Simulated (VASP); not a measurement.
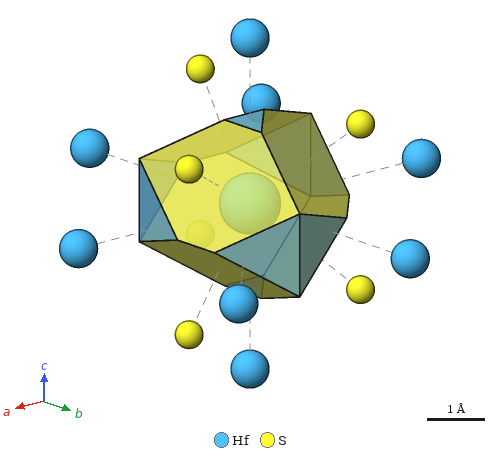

Voronoi–Dirichlet polyhedron, computed geometrically; every face belongs to one neighbour and no atomic radii are used. Central atom: Hf (1a) in HfS; faces take the colour of the neighbour behind them. Source: a cell listed in the Materials Project, as set up for an electronic-structure calculation.

HfS, space group P-6m2 (No. 187), a = 3.385 Å, b = 3.385 Å, c = 3.429 Å, α = 90.00°, β = 90.00°, γ = 120.00°

| site | Wyckoff | x | y | z |
| --- | --- | --- | --- | --- |
| Hf | 1a | 0.0000 | 0.0000 | 0.0000 |
| S | 1f | 0.6667 | 0.3333 | 0.5000 |

### Which neighbours share a face with the central atom?

6 S (81 % of the solid angle) and 8 Hf (19 % of the solid angle).

### What is the volume of this Voronoi cell?

17.0 Å³, equal to the mean volume per atom.

### Give the Voronoi index ⟨n3,n4,n5,n6,…⟩ (numbers of faces with 3, 4, 5, 6 … edges).

14 faces, index ⟨8,0,0,6⟩.

Cost: the PBE single point behind this (2 atoms in its input) took 17 s of wall time on one MPI rank of AMD EPYC 9R45 (Zen 5). Command: `mpirun -np 1 vasp_std > vasp.out`. The host was shared with other jobs.
